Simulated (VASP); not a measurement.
## Two runs on AlAs

System: AlAs (2 atoms in the cell).
Method of run A: Kohn-Sham DFT of a periodic cell, PBEsol, VASP PAW PBE potentials, recommended, no spin polarisation (VASP 6.6.1).

The structure derives from a Materials Project entry. 

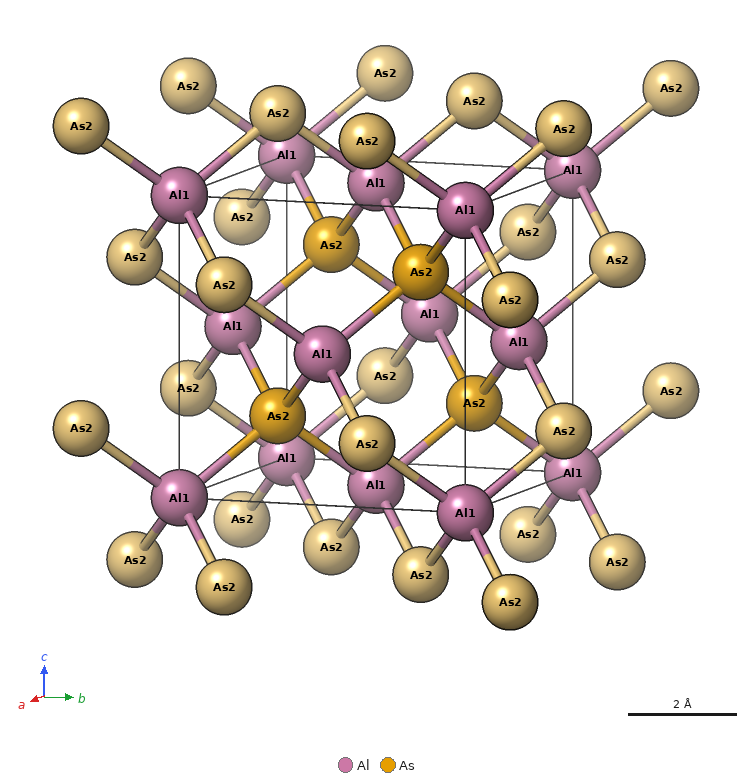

The input geometry (ball-and-stick view of the cell 4 times as large as that of the calculation, set on its symmetry axes, seen slightly off an axis; neighbours outside the cell are drawn fainter; atoms are numbered from 1 in the order of the input).

INCAR, run A:
```
PREC = Accurate
ENCUT = 600
EDIFF = 1E-7
ISMEAR = 0
SIGMA = 0.02
LREAL = F
LASPH = T
NELM = 100
ALGO = Normal
ISIF = 3
LWAVE = F
LCHARG = F
GGA = PS
IBRION = 2
NSW = 90
EDIFFG = -0.005
```

KPOINTS, run A:
```
regular mesh
0
Gamma
  8 8 8
```

POSCAR, run A:
```
AlAs
1.0
    0.0000000000      2.8379008000      2.8379008000
    2.8379008000      0.0000000000      2.8379008000
    2.8379008000      2.8379008000      0.0000000000
Al As
1 1
Direct
    0.0000000000      0.0000000000      0.0000000000
    0.2500000000      0.2500000000      0.2500000000
```

Launched with:
```bash
cat potpaw_PBE.64/Al/POTCAR potpaw_PBE.64/As/POTCAR > POTCAR
mpirun -np 1 vasp_std > vasp.out
```

Hardware: 1 thread of Intel Xeon (Emerald Rapids), 450 GiB of memory available, shared host.

OSZICAR and lines of OUTCAR (run A):
```
N       E                     dE             d eps       ncg     rms          rms(c)
DAV:   1     0.173589223053E+02    0.17359E+02   -0.35661E+03   464   0.873E+02
DAV:   2    -0.961833889220E+01   -0.26977E+02   -0.26219E+02   648   0.953E+01
DAV:   3    -0.103271070779E+02   -0.70877E+00   -0.70877E+00   576   0.208E+01
DAV:   4    -0.103309004348E+02   -0.37934E-02   -0.37934E-02   728   0.171E+00
DAV:   5    -0.103309052829E+02   -0.48481E-05   -0.48481E-05   560   0.578E-02    0.325E+00
DAV:   6    -0.101132061946E+02    0.21770E+00   -0.41872E-01   512   0.291E+00    0.185E+00
DAV:   7    -0.100665943338E+02    0.46612E-01   -0.18785E-01   608   0.207E+00    0.660E-01
[...]
DAV:   5    -0.100649190015E+02    0.80693E-06   -0.91553E-07   640   0.570E-03    0.430E-03
DAV:   6    -0.100649189819E+02    0.19673E-07   -0.22057E-08   232   0.124E-03
   2 F= -.10064919E+02 E0= -.10064919E+02  d E =-.764029E-04
       N       E                     dE             d eps       ncg     rms          rms(c)
DAV:   1    -0.100649769523E+02   -0.57951E-04   -0.82065E-04   520   0.163E-01    0.271E-02
DAV:   2    -0.100649514333E+02    0.25519E-04   -0.54457E-05   560   0.411E-02    0.126E-02
DAV:   3    -0.100649458399E+02    0.55933E-05   -0.23283E-05   512   0.240E-02    0.471E-03
DAV:   4    -0.100649456134E+02    0.22653E-06   -0.85233E-07   504   0.578E-03    0.265E-03
DAV:   5    -0.100649456464E+02   -0.32952E-07   -0.10015E-07   272   0.193E-03
   3 F= -.10064946E+02 E0= -.10064946E+02  d E =-.103067E-03
[... from OUTCAR:]
  free energy    TOTEN  =       -10.06494565 eV
  energy without entropy =      -10.06494565  energy(sigma->0) =      -10.06494565
 E-fermi :   3.7925     XC(G=0):  -9.1529     alpha+bet :-10.1633
  free  energy   TOTEN  =       -10.0649456464 eV
  energy  without entropy=      -10.0649456463  energy(sigma->0) =      -10.06494565
```

For run B the input was changed thus:
```diff
-ENCUT = 600
+ENCUT = 300
```

What does this change do to the results?

The free energy of run B is 2.2 meV per atom higher, which measures how much it depends on this numerical setting. More plane waves can only lower the energy of a fixed Hamiltonian, so the higher cutoff gives the lower value. The number of SCF iterations is the same. On the same kind of shared host run B took about 0.63 times as long.

OSZICAR and lines of OUTCAR (run B):
```
N       E                     dE             d eps       ncg     rms          rms(c)
DAV:   1     0.497200542787E+01    0.49720E+01   -0.22566E+03   504   0.467E+02
DAV:   2    -0.100580243470E+02   -0.15030E+02   -0.14353E+02   672   0.694E+01
DAV:   3    -0.103250482046E+02   -0.26702E+00   -0.26702E+00   600   0.123E+01
DAV:   4    -0.103259660370E+02   -0.91783E-03   -0.91783E-03   728   0.759E-01
DAV:   5    -0.103259672016E+02   -0.11646E-05   -0.11648E-05   592   0.234E-02    0.330E+00
DAV:   6    -0.101086250061E+02    0.21734E+00   -0.41809E-01   504   0.289E+00    0.188E+00
DAV:   7    -0.100621300801E+02    0.46495E-01   -0.18703E-01   592   0.205E+00    0.668E-01
[...]
DAV:   5    -0.100604486886E+02    0.57469E-06   -0.67276E-07   616   0.476E-03    0.387E-03
DAV:   6    -0.100604486760E+02    0.12650E-07   -0.17843E-08   232   0.104E-03
   2 F= -.10060449E+02 E0= -.10060449E+02  d E =-.594797E-04
       N       E                     dE             d eps       ncg     rms          rms(c)
DAV:   1    -0.100604940539E+02   -0.45365E-04   -0.64258E-04   520   0.142E-01    0.242E-02
DAV:   2    -0.100604742251E+02    0.19829E-04   -0.42611E-05   560   0.348E-02    0.110E-02
DAV:   3    -0.100604697998E+02    0.44253E-05   -0.18117E-05   512   0.211E-02    0.424E-03
DAV:   4    -0.100604695964E+02    0.20344E-06   -0.65351E-07   504   0.485E-03    0.243E-03
DAV:   5    -0.100604696071E+02   -0.10772E-07   -0.73114E-08   240   0.161E-03
   3 F= -.10060470E+02 E0= -.10060470E+02  d E =-.804108E-04
[... from OUTCAR:]
  free energy    TOTEN  =       -10.06046961 eV
  energy without entropy =      -10.06046961  energy(sigma->0) =      -10.06046961
 E-fermi :   3.8000     XC(G=0):  -9.1543     alpha+bet :-10.1670
  free  energy   TOTEN  =       -10.0604696071 eV
  energy  without entropy=      -10.0604696071  energy(sigma->0) =      -10.06046961
```

The two runs side by side:

```csv
quantity,run A,run B
outcome,converged,converged
free energy per atom (eV),−5.0325,−5.0302
gap on the mesh (eV),1.34,1.34
pressure (GPa),0.00,0.00
volume per atom (Å³),22.93,22.92
largest force (eV/Å),0.000,0.000
SCF iterations,24,24
irreducible k-points,29,29
```

Timing: of two timed runs behind this (PBEsol cell relaxation; inputs of 2 atoms), the shorter needed 11 s of wall time and the longer 17 s, on one MPI rank of Intel Xeon Platinum 8559C (Emerald Rapids). The machines were shared with other jobs, which can slow a run.
